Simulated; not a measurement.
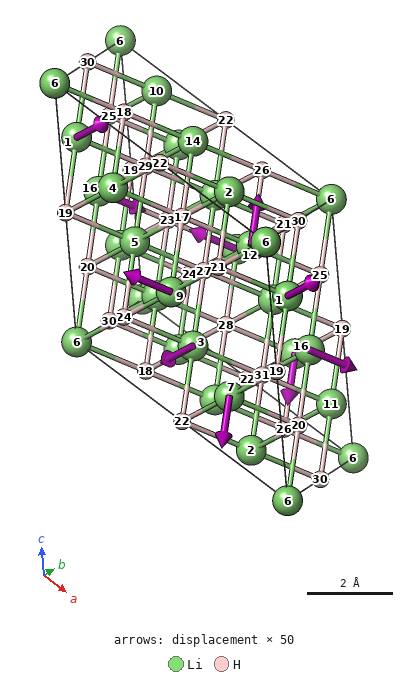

A relaxation of a defect cell of composition Li16H15 (coarse preliminary run). The starting structure is drawn; purple arrows show the displacements, 50 times their true length.

The picture is a ball-and-stick view of the cell of the calculation, seen slightly off an axis.

Case: H vacancy (site b), charge +0, atoms relaxed at the host's cell.

All numbers below come from DFT PBE, scalar-relativistic, plane waves, PAW.

Input file:
```yaml
crystal:
  lattice:
    - [-4.0071000518, 4.0071000518, -4.0071000518]
    - [4.0071000518, -4.0071000518, -4.0071000518]
    - [-4.0071000518, -4.0071000518, 4.0071000518]
  atoms:
    - { symbol: Li, position: [0.0, 0.25, 0.75], spin: 0.167 }
    - { symbol: Li, position: [0.75, 0.25, 1.0] }
    - { symbol: Li, position: [0.5, 0.25, 0.25], spin: 0.167 }
    - { symbol: Li, position: [0.25, 0.0, 0.75] }
    - { symbol: Li, position: [0.25, 0.25, 0.5] }
    - { symbol: Li, position: [1.0, 1.0, 1.0] }
    - { symbol: Li, position: [0.75, 0.0, 0.25], spin: 0.167 }
    - { symbol: Li, position: [0.5, 0.75, 0.75] }
    - { symbol: Li, position: [0.5, 0.0, 0.5], spin: 0.167 }
    - { symbol: Li, position: [0.25, 0.75, 1.0] }
    - { symbol: Li, position: [0.0, 0.75, 0.25] }
    - { symbol: Li, position: [0.75, 0.5, 0.75], spin: 0.167 }
    - { symbol: Li, position: [0.75, 0.75, 0.5] }
    - { symbol: Li, position: [0.5, 0.5, 1.0] }
    - { symbol: Li, position: [0.25, 0.5, 0.25] }
    - { symbol: Li, position: [0.0, 0.5, 0.5], spin: 0.167 }
    - { symbol: H, position: [0.5, 0.25, 0.75] }
    - { symbol: H, position: [0.25, 0.25, 0.0] }
    - { symbol: H, position: [0.0, 0.0, 0.5] }
    - { symbol: H, position: [0.0, 0.25, 0.25] }
    - { symbol: H, position: [0.75, 0.0, 0.75] }
    - { symbol: H, position: [0.5, 0.0, 0.0] }
    - { symbol: H, position: [0.25, 0.75, 0.5] }
    - { symbol: H, position: [0.25, 0.0, 0.25] }
    - { symbol: H, position: [0.0, 0.75, 0.75] }
    - { symbol: H, position: [0.75, 0.75, 0.0] }
    - { symbol: H, position: [0.5, 0.5, 0.5] }
    - { symbol: H, position: [0.5, 0.75, 0.25] }
    - { symbol: H, position: [0.25, 0.5, 0.75] }
    - { symbol: H, position: [0.0, 0.5, 0.0] }
    - { symbol: H, position: [0.75, 0.5, 0.25] }
  host:
    lattice:
      - [0.0, 2.0035500259, 2.0035500259]
      - [2.0035500259, 0.0, 2.0035500259]
      - [2.0035500259, 2.0035500259, 0.0]
    atoms:
      - { symbol: Li, position: [0.0, 0.0, 0.0] }
      - { symbol: H, position: [0.5, 0.5, 0.5] }
basis:
  ecutwfc: 420
  xc_grid: 2
kpoints:
  mp_grid: { grid: [1, 1, 1], shift: [0.0, 0.0, 0.0] }
hamiltonian:
  xc: pbe
scf:
  occupations: { method: gaussian, width: 0.01 }
output:
  forces: true
  stress: false
  eigenvalues: true
  populations: true
  charged_corrections:
    defect_position: [0.75, 0.25, 0.5]
    epsilon: [[14.9362, 0.0, 0.0], [0.0, 14.9362, 0.0], [0.0, 0.0, 14.9362]]
magnetization:
  spin_polarized: true
relax:
  adjacent_minimum: "off"
  f_tol: 0.025
  max_steps: 45
```

Run as
```bash
dft run input.yaml --threads 4 --pin off --max-ram 8192MiB --backend cpu --events-out ev --progress --plain --runs-dir out
```

**Which element moves most?**

Lithium: up to 0.028 Å, against 0.002 Å for hydrogen.

**What happened in the run?**

Over 1 accepted move (2 points after the start) the energy falls by 10.1 meV per cell of the calculation. The largest force component goes from 0.13 to 0.0036 eV/Å. The line search rejected the trial step at point 1 of the run, counted from 0. The largest moves, 0.028 Å, are those of Li1, Li3, Li7, Li9, Li12 and Li16. Li7 goes along [0 −1 −1]. By element the largest moves are Li 0.028 Å, H 0.002 Å. The lattice vectors keep their values. Some distances before and after: Li12–H26 2.004 → 1.976 Å. The run took 2.5 s on 4 threads of Arm Neoverse V2 (shared host), peak memory 0.39 GiB.

Limits of the set-up: the periodic images lie only 6.9 Å apart, so the values are limited by the cell's size.
